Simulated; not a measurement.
# What a change does: single-point calculation on Rh

System: Rh (P6₃/mmc, 2 atoms in the cell).
Method of run A: DFT PBE, scalar-relativistic, plane waves, PAW, no spin polarisation.

The structure derives from a Materials Project entry. Text and figures count atoms from 1; the logs count them from 0 in places.

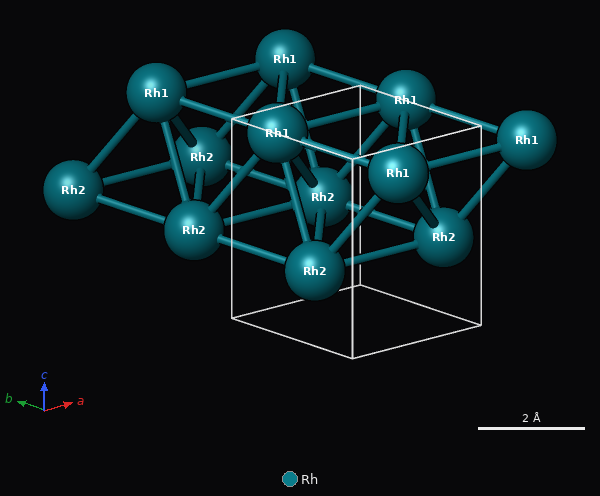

Fig. 1: The structure (ball-and-stick view of the cell of the calculation, repeated 2 × 3 × 1, seen at an oblique angle; atoms are numbered from 1 in the order of the input). Near neighbours in the crystal (not all of them lie inside the picture): Rh has 12 Rh at 2.70 to 2.72 Å.

Input file, run A:
```yaml
crystal:
  lattice:
    - [2.7247891239, 0.0, 0.0]
    - [-1.362394562, 2.3597366013, 0.0]
    - [0.0, 0.0, 4.3848426933]
  atoms:
    - { symbol: Rh, position: [0.6666666667, 0.3333333333, 0.75] }
    - { symbol: Rh, position: [0.3333333333, 0.6666666667, 0.25] }
basis:
  ecutwfc: 420
kpoints:
  mp_grid: { grid: [24, 24, 12] }
hamiltonian:
  xc: pbe
scf:
  occupations: { method: gaussian, width: 0.1 }
output:
  forces: true
  stress: true
  eigenvalues: true
```

Command:
```bash
dft run input.yaml --threads 1 --pin off --max-ram 2560MiB --backend cpu --events-out ev --progress --plain --runs-dir out
```

Hardware: 1 thread of Intel Xeon @ 2.50GHz (Skylake/Cascade Lake), 192 GiB of memory available, shared host.

Output, shortened to warnings, some set-up lines, iterations and results (run A):
```
Basis set: ecut = 420 eV, 549 PW (Γ), exchange–correlation on 40×40×60 points (8 copies of the dense FFT grid, shifted against one another)
Symmetry: 24 space group operations
k-points: 427 of 6912
Initial density: superposition of atomic densities (neutral atoms: chi_scale 0, normalization atom), corrected by the library's trained network
[...]
SCF iter   1: F=—  HF=-12805.707730 eV  |F-HF|=—  |Δ(HF+E_count)|=         —  Δρ=7.56e-3  dr2=2.62e-3  ethr=1.77e-3  ⟨swp⟩=4.7  Hψ=34471  notcnv=0
SCF iter   2: F=—  HF=-12805.710252 eV  |F-HF|=—  |Δ(HF+E_count)|=   2.52e-3  Δρ=4.21e-3  dr2=9.01e-4  ethr=7.70e-6  ⟨swp⟩=2.0  Hψ=16067  notcnv=0
SCF iter   3: F=—  HF=-12805.710885 eV  |F-HF|=—  |Δ(HF+E_count)|=   6.34e-4  Δρ=5.40e-4  dr2=6.21e-5  ethr=2.65e-6  ⟨swp⟩=2.0  Hψ=12344  notcnv=0
SCF iter   4: F=—  HF=-12805.710881 eV  |F-HF|=—  |Δ(HF+E_count)|=   3.72e-6  Δρ=1.81e-4  dr2=2.08e-6  ethr=1.83e-7  ⟨swp⟩=2.1  Hψ=13056  notcnv=0
SCF iter   5: F=—  HF=-12805.710883 eV  |F-HF|=—  |Δ(HF+E_count)|=   1.56e-6  Δρ=3.93e-5  dr2=3.30e-7  ethr=6.13e-9  ⟨swp⟩=2.0  Hψ=12811  notcnv=0
SCF iter   6: F=-12805.710883 eV  HF=-12805.710883 eV  |F-HF|=2.73e-8  |Δ(HF+E_count)|=   7.24e-8  Δρ=1.28e-5  dr2=3.77e-8  ethr=2.94e-10  ⟨swp⟩=4.1  Hψ=29296  notcnv=0
SCF 1 converged in 6 iterations: F = -12805.710883 eV  dr2 = 3.77e-8
SCF converged after 6 iterations
Free energy (F): -12805.710883 eV
Harris-Foulkes:  -12805.710883 eV  (|F-HF|=2.73e-8)
Internal energy: -12805.694615 eV  (E = F + TS)
E sigma→0 (E₀):  -12805.702749 eV
Entropy (-TS):   -0.016268 eV (-8.134 meV/atom)
Fermi energy:    21.784854 eV
--- Per-component energies (eV) ---
  E_band       = -190.771257
  E_kinetic    = 1145.629260
  E_local      = -3189.305978  (includes V_loc(G=0)·N_el)
  E_nonlocal   = 709.260180
  E_hartree    = 1121.197045
  E_xc         = -443.432622
  E_vxc        = -556.641417  (∫ρ·V_xc dr)
  E_paw        = -7173.780037  (= ΣΔE_a)
  E_vpaw       = -542.121731  (= ΣTr[D̂ρ^β])
  E_aug_tail   = 0.001728  (compensation charges beyond the density's cutoff)
  E_ewald      = -4975.264190
  E_smearing   = -0.016268  (= −TS)
  E_closure    = 0.000000  (closes the sum)
  Σ components = -12805.710883   (vs F -12805.710883, Δ=0.00e0)
--- Forces (eV/Å), atoms counted from 1 ---
  atom   1  Rh     0.00000000     0.00000000     0.00000000
  atom   2  Rh    -0.00000000    -0.00000000    -0.00000000
  max |Σ_I F_I| component: 2.31e-18 eV/Å
--- Stress (GPa, compression-positive) ---
       -0.214392       0.000000       0.000000
        0.000000      -0.214392      -0.000000
        0.000000      -0.000000       0.464072
  P = ⅓ Tr σ = 0.0118 GPa (0.118 kbar)
```

The input of run B differs as follows (lines with − go, lines with + come):
```diff
-    - [2.7247891239, 0.0, 0.0]
-    - [-1.362394562, 2.3597366013, 0.0]
-    - [0.0, 0.0, 4.3848426933]
+    - [2.8337806889, 0.0, 0.0]
+    - [-1.4168903444, 2.4541260653, 0.0]
+    - [0.0, 0.0, 4.2500543059]
+  algorithm: density_mixing
```

What does this change do to the results?

With the same functional and potentials, run B lies 54.8 meV per atom higher. The pressure goes from 0.01 to −9.02 GPa. The volume per atom goes from 14.10 to 14.78 Å³. The number of SCF iterations is the same. The plane waves at Γ go from 549 to 579.

Output, shortened to warnings, some set-up lines, iterations and results (run B):
```
Basis set: ecut = 420 eV, 579 PW (Γ), exchange–correlation on 40×40×60 points (8 copies of the dense FFT grid, shifted against one another)
Symmetry: 24 space group operations
k-points: 427 of 6912
Initial density: superposition of atomic densities (neutral atoms: chi_scale 0, normalization atom), corrected by the library's trained network
[...]
SCF iter   1: F=—  HF=-12805.598028 eV  |F-HF|=—  |Δ(HF+E_count)|=         —  Δρ=6.06e-3  dr2=2.15e-3  ethr=1.77e-3  ⟨swp⟩=4.7  Hψ=34392  notcnv=0
SCF iter   2: F=—  HF=-12805.600620 eV  |F-HF|=—  |Δ(HF+E_count)|=   2.59e-3  Δρ=3.52e-3  dr2=8.04e-4  ethr=6.32e-6  ⟨swp⟩=2.0  Hψ=16133  notcnv=0
SCF iter   3: F=—  HF=-12805.601314 eV  |F-HF|=—  |Δ(HF+E_count)|=   6.94e-4  Δρ=6.07e-4  dr2=7.48e-5  ethr=2.36e-6  ⟨swp⟩=2.0  Hψ=12827  notcnv=0
SCF iter   4: F=—  HF=-12805.601277 eV  |F-HF|=—  |Δ(HF+E_count)|=   3.71e-5  Δρ=1.61e-4  dr2=2.33e-6  ethr=2.20e-7  ⟨swp⟩=2.1  Hψ=13085  notcnv=0
SCF iter   5: F=—  HF=-12805.601279 eV  |F-HF|=—  |Δ(HF+E_count)|=   1.21e-6  Δρ=5.38e-5  dr2=5.28e-7  ethr=6.85e-9  ⟨swp⟩=2.0  Hψ=13125  notcnv=0
SCF iter   6: F=-12805.601278 eV  HF=-12805.601278 eV  |F-HF|=5.66e-8  |Δ(HF+E_count)|=   1.21e-7  Δρ=1.84e-5  dr2=7.94e-8  ethr=2.94e-10  ⟨swp⟩=2.9  Hψ=32558  notcnv=0
SCF 1 converged in 6 iterations: F = -12805.601278 eV  dr2 = 7.94e-8
SCF converged after 6 iterations
Free energy (F): -12805.601278 eV
Harris-Foulkes:  -12805.601278 eV  (|F-HF|=5.66e-8)
Internal energy: -12805.581106 eV  (E = F + TS)
E sigma→0 (E₀):  -12805.591192 eV
Entropy (-TS):   -0.020172 eV (-10.086 meV/atom)
Fermi energy:    20.506130 eV
--- Per-component energies (eV) ---
  E_band       = -229.092952
  E_kinetic    = 1143.125778
  E_local      = -3313.729824  (includes V_loc(G=0)·N_el)
  E_nonlocal   = 709.630924
  E_hartree    = 1164.590142
  E_xc         = -442.283551
  E_vxc        = -555.061716  (∫ρ·V_xc dr)
  E_paw        = -7173.842570  (= ΣΔE_a)
  E_vpaw       = -542.257491  (= ΣTr[D̂ρ^β])
  E_aug_tail   = 0.001768  (compensation charges beyond the density's cutoff)
  E_ewald      = -4893.073773
  E_smearing   = -0.020172  (= −TS)
  E_closure    = 0.000000  (closes the sum)
  Σ components = -12805.601278   (vs F -12805.601278, Δ=0.00e0)
--- Forces (eV/Å), atoms counted from 1 ---
  atom   1  Rh     0.00000000     0.00000000     0.00000000
  atom   2  Rh    -0.00000000    -0.00000000    -0.00000000
  max |Σ_I F_I| component: 6.94e-18 eV/Å
--- Stress (GPa, compression-positive) ---
      -13.535729       0.000000       0.000000
        0.000000     -13.535729       0.000000
        0.000000       0.000000       0.005338
  P = ⅓ Tr σ = -9.0220 GPa (-90.220 kbar)
```

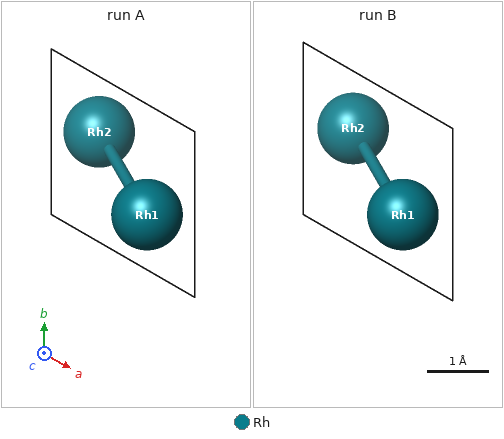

Fig. 2: The two input geometries at one scale (ball-and-stick view of the cell of the calculation, along the c axis). No atom moves by more than 0.005 Å relative to the cell. Cell: a = b 2.725 → 2.834 Å (+4.0 %), c 4.385 → 4.250 Å (−3.1 %). Volume +4.8 %. Among the contacts that change: Rh1–Rh1 2.725 → 2.834 Å, Rh1–Rh2 2.698 → 2.682 Å.

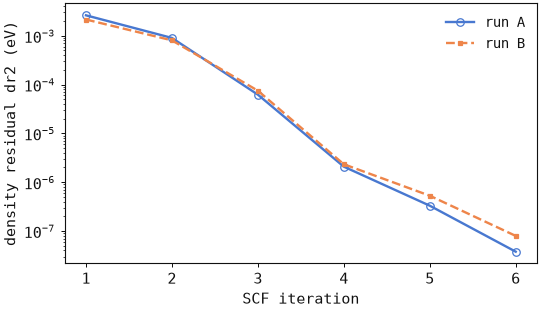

Fig. 3: Convergence of the two runs: density residual dr2 against the SCF iteration. Run A takes 6 iterations in all, and run B takes 6.

The two runs side by side:

| quantity | run A | run B |
| --- | --- | --- |
| outcome | converged | converged |
| free energy per atom (eV) | −6402.8554 | −6402.8006 |
| energy per atom, smearing taken to zero (eV) | −6402.8514 | −6402.7956 |
| gap on the mesh (eV) | 0.00 | 0.00 |
| pressure (GPa) | 0.01 | −9.02 |
| volume per atom (Å³) | 14.10 | 14.78 |
| largest force (eV/Å) | 0.000 | 0.000 |
| SCF iterations | 6 | 6 |
| irreducible k-points | 427 | 427 |
| plane waves at Γ | 549 | 579 |
| wall time (shared host) | 21 s | 17 s |
